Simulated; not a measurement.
Take the following structure.

```
CELL_PARAMETERS angstrom
4.61900 2.30950 -2.30950
2.30950 4.61900 2.30950
4.61900 -2.30950 2.30950
ATOMIC_POSITIONS crystal
Li 0.94946 0.35286 0.13339
Li 0.31236 0.66129 0.11763
Li 0.48173 0.32458 0.61421
Li 0.81017 0.66070 0.62043
Li 0.12880 0.02576 0.62778
Li 0.65172 0.97627 0.13038
Li 0.89959 0.98561 0.37370
Li 0.21828 0.33949 0.36377
Li 0.38651 0.01286 0.87667
Li 0.70810 0.32374 0.87704
Li 0.07134 0.66004 0.86551
Li 0.54163 0.67245 0.39715
O 0.00000 0.00000 0.00000
O 0.34018 0.33340 0.00118
O 0.51063 0.99326 0.51214
O 0.83434 0.34297 0.50208
O 0.19056 0.66540 0.48907
O 0.68212 0.66294 0.99441
```

> Interpret the file: composition, symmetry and coordination.

Its composition is Li2O. The atoms as placed leave only P1. It is a distorted form of a face-centred cubic structure, space group Fm-3m (No. 225) within 0.25 Å: antifluorite. Cell content: 12 Li, 6 O, that is 6 formula units. Around each Li lie four O in a distorted tetrahedral arrangement at 1.90 to 2.15 Å. Around each O lie eight Li in a distorted cubic arrangement at 1.90 to 2.15 Å. The bonds build a three-dimensional framework.

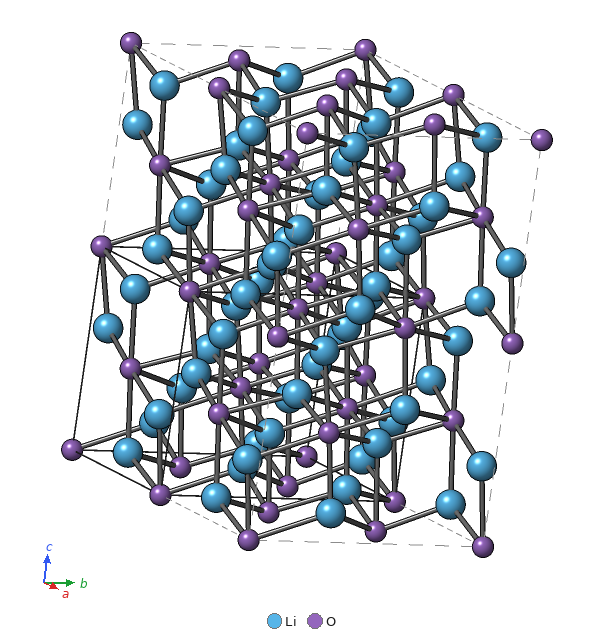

Crystal structure, ball-and-stick style, seen slightly off an axis. The solid frame is a single unit cell within a 2×1×2 block.

Source of the structure: a structure as deposited in the Crystallography Open Database. The cell is a frame of a molecular-dynamics run on it. A calculation with the program used it as input.
